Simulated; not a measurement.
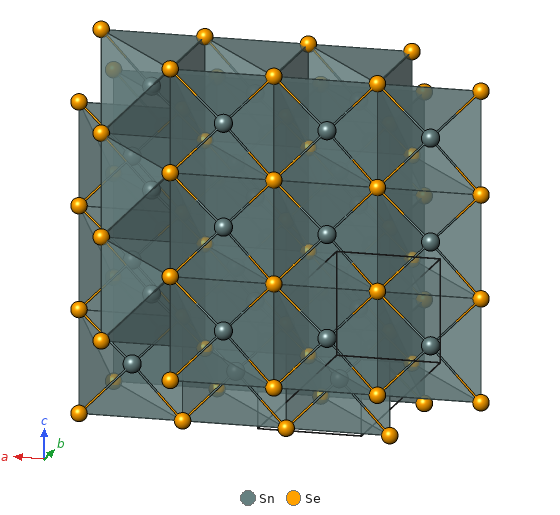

Polyhedra are drawn about Sn (bonds: Se–Sn below 3.4 Å); other atoms are plain spheres.

System SnSe (space group Cmcm, No. 63); source of the atomic positions: the geometry relaxed with DFT, PBE-D3(BJ), plane waves, PAW.

> What figure surrounds each Sn atom, and what does it share with the other drawn polyhedra?

Sn: SnSe5 square pyramid, sharing edges with eight neighbours and corners with four neighbours.

> How do these polyhedra hang together as a whole?

They form layers of corner- and edge-sharing square pyramids parallel to (010).

> How far apart are the centres of linked polyhedra?

Centre to centre across a shared edge: 4.19 to 4.23 Å; across a shared corner: 5.98 Å.

Run time: the PBE-D3(BJ) relaxation behind this (4 atoms in its input) needed 32 s of wall time on 2 threads of Arm Neoverse V1. The host was shared with other jobs. The program was a development build.
